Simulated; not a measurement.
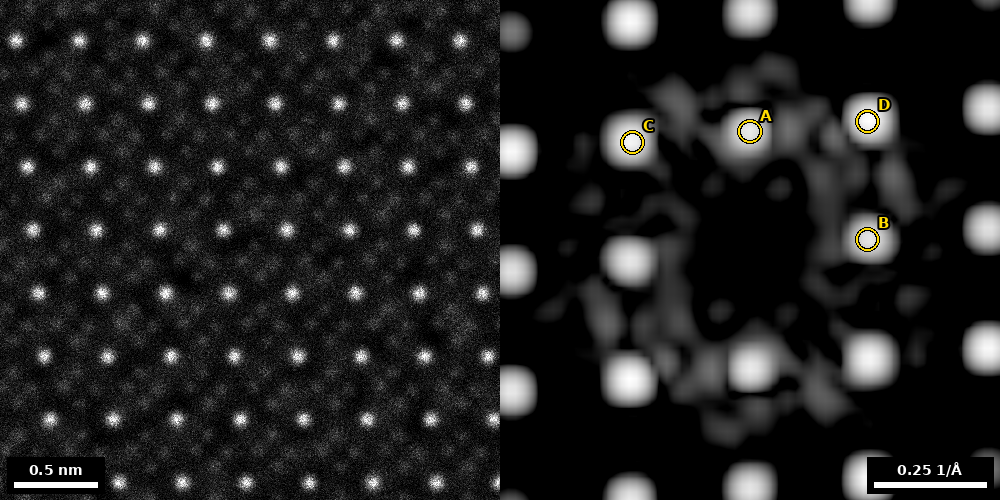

HAADF-like image of a crystal. Simulated incoherent Z contrast: every atom adds Z^1.8 spread by a probe of 0.66 Å full width; channelling and multiple scattering are left out. The probe carries 15 % of its weight in a tail 2.5 times as wide. Shot noise and the speckle of an amorphous layer were added.

The right panel is the modulus of the image's Fourier transform on a logarithmic scale.

### Which lattice spacings do the marked spots stand for, and what angle do A and B enclose?

A: 3.8 Å, B: 3.8 Å, C: 2.8 Å, D: 2.6 Å; A and B enclose about 85°.

The crystal is NiP$_{2}$ (C2/c, No. 15) along [101]; the spots are (-1 -1 1), (-1 1 1), (0 -2 0) and (-2 0 2). Structure: a calculation's starting geometry.

The run behind this (6 atoms in its input) took 28 s on 2 threads (processor not recorded). The program was a development build.
